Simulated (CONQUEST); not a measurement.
## Energy of AlAs along an even scaling of the cell

System: AlAs (4 atoms in the cell).
Method: Kohn-Sham DFT of a periodic cell, LDA, PseudoDojo NC LDA, no spin polarisation (CONQUEST 1.3).

The 7 runs differ only in the geometry, by an even scaling of the cell at fixed fractional positions. The structure derives from an entry of the Crystallography Open Database.

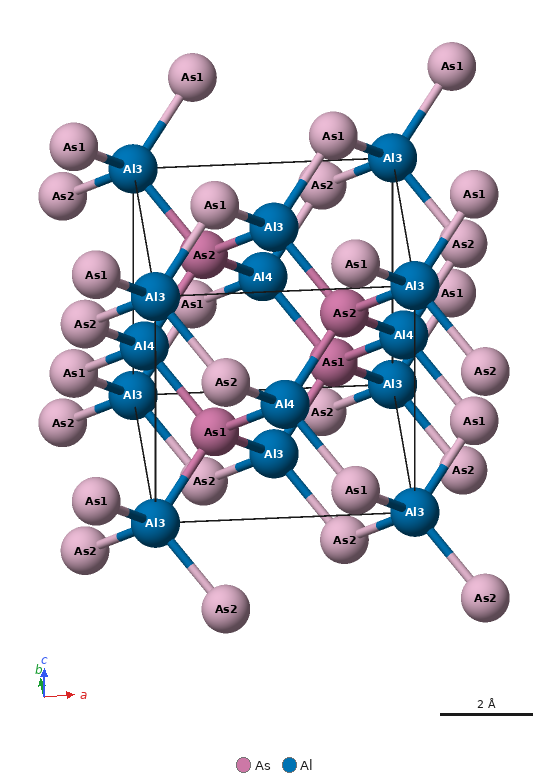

Figure 1. The structure of run 4 (ball-and-stick view of the cell 2 times as large as that of the calculation, set on its symmetry axes, seen at an oblique angle; neighbours outside the cell are drawn fainter; atoms are numbered from 1 in the order of the input).

**Input of run 4**
```
IO.Title AlAs
IO.Coordinates coords.dat
IO.FractionalAtomicCoords T
IO.Iprint 2
IO.Iprint_init 1
General.NumberOfSpecies 2
General.PseudopotentialType hamann
AtomMove.TypeOfRun static
AtomMove.FullStress T
Grid.PointsAlongX 40
Grid.PointsAlongY 40
Grid.PointsAlongZ 60
DM.SolutionMethod diagon
Diag.MPMesh T
Diag.GammaCentred T
Diag.MPMeshX 7
Diag.MPMeshY 7
Diag.MPMeshZ 5
Diag.kT 0.00183747
minE.SCTolerance 1e-6
SC.MaxIters 100
IO.AtomChargeOutput T
%block ChemicalSpeciesLabel
1 74.920 As
2 26.980 Al
%endblock
```

Command:
```bash
Conquest
```

Lattice vectors (Å) and fractional positions of run 4:
```
   4.002790    0.000000    0.000000
   0.000000    4.002790    0.000000
   0.000000    0.000000    5.660800
As  0.000000  0.500000  0.250000
As  0.500000  0.000000  0.750000
Al  0.000000  0.000000  0.000000
Al  0.500000  0.500000  0.500000
```

Run 2 has the same physical settings and fractional positions; its lattice vectors (Å) are:
```
   3.948692    0.000000    0.000000
   0.000000    3.948692    0.000000
   0.000000    0.000000    5.584293
```

**Results, with one run withheld**

```csv
run,volume per atom (Å³),"free energy per atom, from the lowest run given (meV)",pressure (GPa),gap on the mesh (eV)
1,21.314,13.46,4.39,1.21
2,21.768,?,?,?
3,22.221,0.03,0.72,1.29
4,22.675,0.00,−0.70,1.32
5,23.128,4.03,−2.09,1.35
6,23.582,11.97,−3.42,1.38
7,24.035,23.09,−4.43,1.41
```

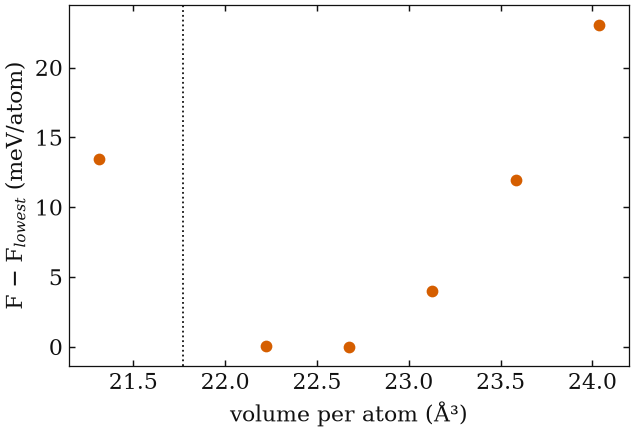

Figure 2. Free energy per atom of the runs given; the dotted line marks run 2.

What should run 2 give?

A cubic polynomial in V^(−2/3) (the Birch–Murnaghan form), fitted to the 6 runs given, misses them by at most 0.08 meV per atom. With x = V^(−2/3) − 0.12438 Å⁻², it reads F = 0.73229 − 1926 x + 7.4583e+05 x² − 2.9463e+06 x³ (meV per atom). At run 2 it gives 4.35 meV per atom, and the run itself gives 4.25. The slope of the fit gives a pressure −dF/dV of 2.35 GPa there, and the run prints 2.27 GPa. The two needn't agree exactly: the fit is approximate, and the printed stress carries an error of its own. The fit has its minimum at 22.444 Å³ per atom, where V d²F/dV² gives 73.6 GPa: the bulk modulus at this level, since symmetry fixes the shape and the positions. The gap on the mesh goes, without turning, from 1.21 eV in run 1 to 1.41 eV in run 7; run 2 has 1.25 eV. These are gaps of this functional on this mesh, which can miss the band edges; they aren't the measured gap.

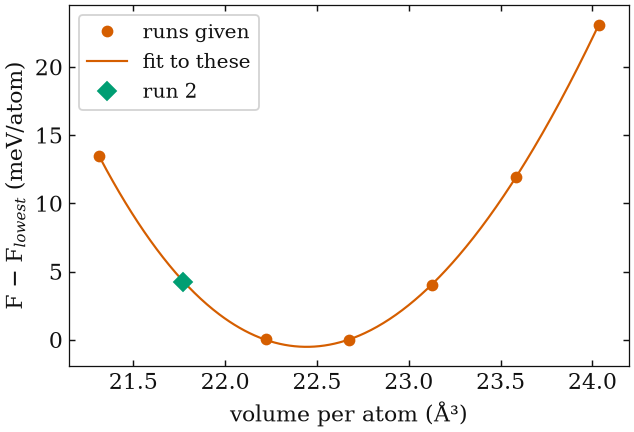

Figure 3. The fit and the withheld run.

**Some lines of the output (run 2)**
```
[...]
      Using Fermi-Dirac smearing
          DFT Total Energy                 :      -216.707100962600919 Ha
          Free Energy (E-TS)               :      -216.716859981010572 Ha
          DFT Total Energy                 :      -216.715196706389634 Ha
          DFT Total Energy                 :      -216.715403324512948 Ha
          DFT Total Energy                 :      -216.715410000896441 Ha
          DFT Total Energy                 :      -216.715410221815119 Ha
          DFT Total Energy                 :      -216.715410227623465 Ha
      |* DFT total energy        =      -216.715410227623465 Ha
    force: Average pressure:      2.27040433 GPa
```

Notes: With a small basis of atomic orbitals these values can differ much from converged plane-wave results.

Run times: 7 timed runs behind this (LDA equation of state) needed 34 to 40 s of wall time each (median 38 s), on one thread of Intel Xeon 6975P-C (Granite Rapids). The hosts were shared with other jobs.
